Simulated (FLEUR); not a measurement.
**AgI: 7 runs along one coordinate**

System: AgI (F-43m, 2 atoms in the cell).
Method: Kohn-Sham DFT of a periodic cell, PBEsol, all-electron, no spin polarisation (FLEUR MaX-R8.1 (later development tree)).

The 7 runs differ only in the geometry, by an even scaling of the cell at fixed fractional positions. The structure derives from an entry of the Crystallography Open Database.

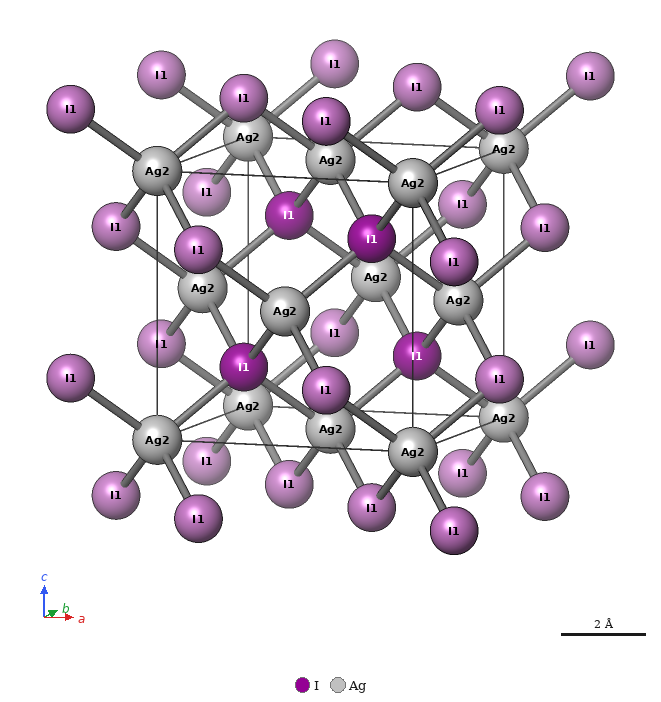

Figure 1. The structure of run 4 (ball-and-stick view of the cell 4 times as large as that of the calculation, set on its symmetry axes, seen slightly off an axis; neighbours outside the cell are drawn fainter; atoms are numbered from 1 in the order of the input). An atom can appear more than once, as a periodic image.

### Input of run 4
```
<?xml version="1.0" encoding="UTF-8" standalone="no"?>
<fleurInput fleurInputVersion="0.39">
   <comment>
      AgI                                                                                                 
   </comment>
   <calculationSetup>
      <cutoffs Kmax="4.36" Gmax="13.5" GmaxXC="13.5" numbands="0"/>
      <scfLoop itmax="60" minDistance="0.00001" maxIterBroyd="15" imix="Anderson" alpha="0.05" precondParam="0.0" spinf="2.0" sdNocoIR="T"/>
      <coreElectrons ctail="T" frcor="F" kcrel="0" coretail_lmax="0"/>
      <xcFunctional name="PBEs" relativisticCorrections="F"/>
      <magnetism jspins="1"/>
      <soc l_soc="F" theta="0.0" phi="0.0" spav="F"/>
      <expertModes spex="0" secvar="F"/>
      <geometryOptimization l_f="F" forcealpha="1.0" forcemix="BFGS" epsdisp="0.00001" epsforce="0.00001"/>
      <ldaU l_linMix="F" mixParam="0.05" spinf="1.0"/>
   </calculationSetup>
   <cell>
      <bzIntegration valenceElectrons="42.0" mode="hist" fermiSmearingEnergy="0.00183747">
         <kPointListSelection listName="default-1"/>
         <!-- k-points included here -->
         <xi:include xmlns:xi="http://www.w3.org/2001/XInclude" href="kpts.xml"> </xi:include>
      </bzIntegration>
      <!-- symmetry operations included here -->
      <xi:include xmlns:xi="http://www.w3.org/2001/XInclude" href="sym.xml"> </xi:include>
      <bulkLattice scale="1.0">
         <bravaisMatrix>
            <row-1>    0.0000000000000000     6.1160986022678996     6.1160986022678996</row-1>
            <row-2>    6.1160986022678996     0.0000000000000000     6.1160986022678996</row-2>
            <row-3>    6.1160986022678996     6.1160986022678996     0.0000000000000000</row-3>
         </bravaisMatrix>
      </bulkLattice>
   </cell>
   <atomSpecies>
      <species name="Iodine (I)" element="I" atomicNumber="53">
         <mtSphere radius="2.25" gridPoints="767" logIncrement="0.017"/>
         <atomicCutoffs lmax="9" lnonsphr="9"/>
         <electronConfig flipSpins="F">
            <coreConfig>(1s1/2) (2s1/2) (2p1/2) (2p3/2) (3s1/2) (3p1/2) (3p3/2) (4s1/2) (3d3/2) (3d5/2)</coreConfig>
            <valenceConfig>(4p1/2) (4p3/2) (5s1/2) (4d3/2) (4d5/2) (5p1/2) (5p3/2)</valenceConfig>
            <stateOccupation state="(5p1/2)" spinUp="0.833333" spinDown="0.833333"/>
            <stateOccupation state="(5p3/2)" spinUp="1.666667" spinDown="1.666667"/>
         </electronConfig>
         <energyParameters s="5" p="5" d="5" f="4"/>
         <lo type="SCLO" l="1" n="4" eDeriv="0"/>
         <lo type="SCLO" l="1" n="4" eDeriv="1"/>
         <lo type="SCLO" l="2" n="4" eDeriv="0"/>
         <lo type="SCLO" l="2" n="4" eDeriv="1"/>
         <lo type="SCLO" l="0" n="5" eDeriv="2"/>
         <lo type="SCLO" l="3" n="4" eDeriv="2"/>
      </species>
      <species name="Silver (Ag)" element="Ag" atomicNumber="47">
         <mtSphere radius="2.5" gridPoints="853" logIncrement="0.015"/>
         <atomicCutoffs lmax="10" lnonsphr="10"/>
         <electronConfig flipSpins="F">
            <coreConfig>(1s1/2) (2s1/2) (2p1/2) (2p3/2) (3s1/2) (3p1/2) (3p3/2) (3d3/2) (3d5/2)</coreConfig>
            <valenceConfig>(4s1/2) (4p1/2) (4p3/2) (5s1/2) (4d3/2) (4d5/2)</valenceConfig>
            <stateOccupation state="(5s1/2)" spinUp="0.500000" spinDown="0.500000"/>
         </electronConfig>
         <energyParameters s="5" p="5" d="4" f="4"/>
         <lo type="SCLO" l="0" n="4" eDeriv="0"/>
         <lo type="SCLO" l="1" n="4" eDeriv="0"/>
         <lo type="SCLO" l="1" n="4" eDeriv="1"/>
         <lo type="SCLO" l="2" n="4" eDeriv="2"/>
         <lo type="SCLO" l="3" n="4" eDeriv="2"/>
      </species>
   </atomSpecies>
   <atomGroups>
      <atomGroup species="Iodine (I)">
         <relPos label="                   1">-1.000/4.000 -1.000/4.000 -1.000/4.000</relPos>
         <force calculate="T" relaxXYZ="TTT"/>
      </atomGroup>
      <atomGroup species="Silver (Ag)">
         <relPos label="                   2">.0000000000 .0000000000 .0000000000</relPos>
         <force calculate="T" relaxXYZ="TTT"/>
      </atomGroup>
   </atomGroups>
   <output dos="F" band="F" slice="F">
      <checks vchk="F" cdinf="F"/>
      <bandDOS minEnergy="-.5*Htr" maxEnergy="0.5*Htr" sigma="0.015" storeEVData="T"/>
      <vacuumDOS vacdos="F" integ="F" star="F" nstars="0" locx1="0.0" locy1="0.0" locx2="0.0" locy2="0.0" nstm="0" tworkf="0.0"/>
      <unfoldingBand unfoldBand="F" supercellX="1" supercellY="1" supercellZ="1"/>
      <plotting iplot="0" polar="F">
         <plot TwoD="T" vec1="  1.0  0.0  0.0" vec2="  0.0  1.0  0.0" vec3="  0.0  0.0  1.0" zero="  0.0  0.0  0.0" file="plot"/>
      </plotting>
      <chargeDensitySlicing numkpt="0" minEigenval="0.0" maxEigenval="0.0" nnne="0" pallst="F"/>
      <specialOutput eonly="F"/>
      <moessbauerParams electricFieldGradient="T" isomerShift="T" coreHyperfine="T" valenceHyperfine="T"/>
      <magneticCircularDichroism mcd="F" energyLo="-10.0" energyUp="0.0"/>
   </output>
  <!-- We include the file relax.xml here to enable relaxations (see documentation) -->
  <xi:include xmlns:xi="http://www.w3.org/2001/XInclude" href="relax.xml"> <xi:fallback/> </xi:include>
</fleurInput>
```

Command:
```bash
inpgen -f crystal.txt -profile fastHighL; fleur_MPI
```

Run 6 has the same physical settings and fractional positions; its lattice vectors (Å) are:
```
   0.000000    3.279090    3.279090
   3.279090    0.000000    3.279090
   3.279090    3.279090    0.000000
```

### Results, with one run withheld

| run | volume per atom (Å³) | free energy per atom, from the lowest run given (meV) | gap on the mesh (eV) |
| --- | --- | --- | --- |
| 1 | 31.868 | 9.81 | 1.19 |
| 2 | 32.546 | 3.12 | 1.19 |
| 3 | 33.224 | 0.00 | 1.19 |
| 4 | 33.902 | 0.07 | 1.20 |
| 5 | 34.580 | 2.75 | 1.20 |
| 6 | 35.258 | ? | ? |
| 7 | 35.936 | 15.19 | 1.21 |

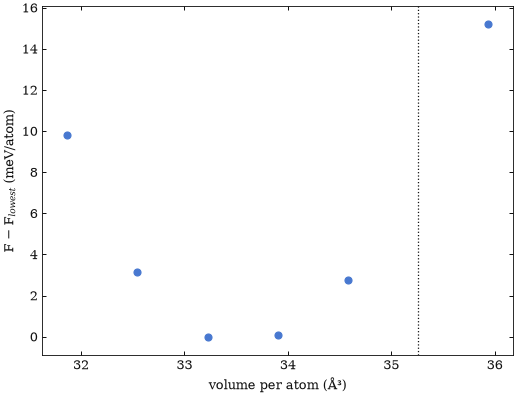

Figure 2. Free energy per atom of the runs given; the dotted line marks run 6.

Estimate the energy of run 6 from the others.

A cubic polynomial in V^(−2/3) (the Birch–Murnaghan form), fitted to the 6 runs given, misses them by at most 0.04 meV per atom. With x = V^(−2/3) − 0.09598 Å⁻², it reads F = −0.3276 − 244.51 x + 8.699e+05 x² + 6.8477e+06 x³ (meV per atom). At run 6 it gives 7.93 meV per atom, and the run itself gives 7.93. The fit has its minimum at 33.557 Å³ per atom, where V d²F/dV² gives 34.2 GPa: the bulk modulus at this level, since symmetry fixes the shape and the positions.

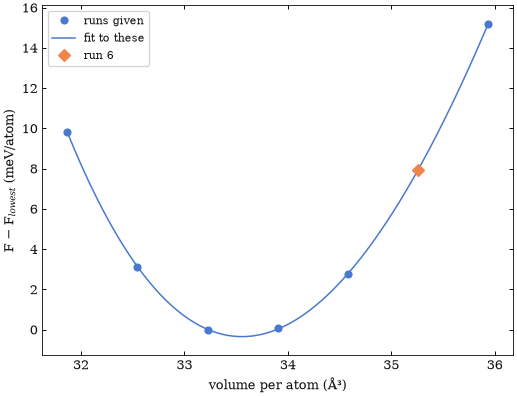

Figure 3. The fit and the withheld run.

### Output (run 6)
```
Welcome to FLEUR        (www.flapw.de)
      MaX-Release 8.1          (www.max-centre.eu)

 ========== k-point set info ==========
 Selected k-point list: default-1
 k-point list type: mesh
 7 x 7 x 7
 Number of k points: 20

 ------------Calculation Setup---------------------------
 Number of MPI-tasks      :            1
 Number of PE/node        :            1
 Number of OMP-threads    :            1
 Most efficient MPI parallelization for:
           1           2           4           5          10          20
 Additional eigenvalue parallelization possible
 Number of basis functions:          758
 Approximate size of matrices (H+S) per k-point:         0.017 GB
 --------------------------------------------------------

 Iteration:     1   Distance:       4.90763701 me/bohr^3

 Iteration:     2   Distance:       4.44407772 me/bohr^3

 Iteration:     3   Distance:       2.69454245 me/bohr^3

 Iteration:     4   Distance:       0.96467261 me/bohr^3

 Iteration:     5   Distance:       0.49819285 me/bohr^3

 Iteration:     6   Distance:       0.05651454 me/bohr^3

 Iteration:     7   Distance:       0.05506920 me/bohr^3

 Iteration:     8   Distance:       0.00899212 me/bohr^3

 Iteration:     9   Distance:       0.00351616 me/bohr^3

 Iteration:    10   Distance:       0.00277060 me/bohr^3

 Iteration:    11   Distance:       0.00077597 me/bohr^3

 Iteration:    12   Distance:       0.00006392 me/bohr^3

 Iteration:    13   Distance:       0.00005649 me/bohr^3

 Iteration:    14   Distance:       0.00000634 me/bohr^3

 ********************************************************************
 Run finished successfully
 Stop message:
   all done
 ********************************************************************
```

Wall times with 2 atoms in the input: PBEsol single point, 2 min; PBEsol equation of state (6 runs), 1.8 to 2.4 min each. They ran on one thread of Arm Neoverse V2. The times give a sense of scale, and aren't a controlled comparison. The hosts were shared with other jobs, which can slow a run.
